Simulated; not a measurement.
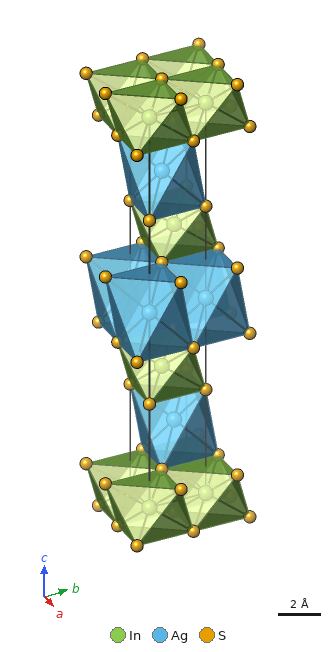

The starting point is a symmetric starting cell of InAgS2. Style: polyhedral. Shown: the conventional cell (3 times the calculation's cell), slightly off an axis. Lengths and directions refer to the drawn axes.

Computed with DFT PBEsol, scalar-relativistic, plane waves, PAW. Set-up: plane-wave cutoff 420 eV; k-point mesh 12 × 12 × 12; occupations gaussian; smearing width 0.05 eV; no spin polarisation.

Now this is done to it. The cell is strained by +4.8 % along c and −4.2 % across it (volume −3.7 %) and the S atoms are displaced by 0.37 Å relative to the cell: S4 0.37 Å along +c. No relaxation follows. The starting cell wasn't computed here and needn't be at equilibrium, so pressure and forces aren't due to the change alone.

Input
```yaml
crystal:
  lattice:
    - [1.8017210372, 1.0402241258, 6.7671013128]
    - [-1.8017210372, 1.0402241258, 6.7671013128]
    - [0.0, -2.0804482517, 6.7671013128]
  atoms:
    - { symbol: In, position: [0.0, 0.0, 0.0] }
    - { symbol: Ag, position: [0.5, 0.5, 0.5] }
    - { symbol: S, position: [0.7167419689, 0.7167419689, 0.7167419689] }
    - { symbol: S, position: [0.2832580311, 0.2832580311, 0.2832580311] }
basis:
  ecutwfc: 420
kpoints:
  mp_grid: { grid: [12, 12, 12] }
hamiltonian:
  xc: pbesol
scf:
  occupations: { method: gaussian, width: 0.05 }
output:
  forces: true
  stress: true
  eigenvalues: true
```

What is the effect?

Answer. The pressure is 29.6 GPa (not all of it need come from the change, since the unchanged cell can be under pressure at this level too). The principal stresses (compression positive) are 18.5 GPa along c and 35.1 GPa across it. The largest forces, 7.1 eV/Å, act on S3 and S4; on S3 it points along +c. The forces point straight back along the displacements (cosine −1.00). Among the bonded contacts that change: Ag–S 2.888 → 3.151 Å, In–S 2.542 → 2.316 Å. The space group stays R-3m (No. 166).

Drawn alike, the variant:

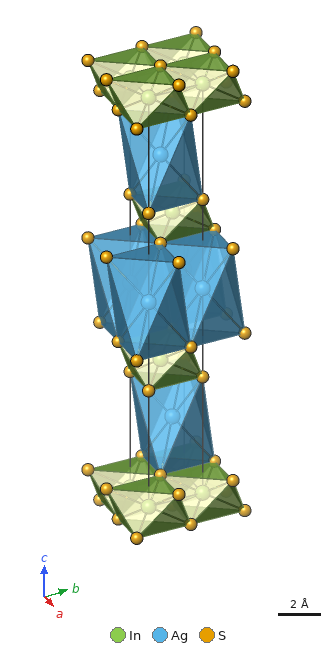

The PBEsol single point behind this (4 atoms in its input) took 5.9 s of wall time on one thread (processor not recorded). The program was a development build.
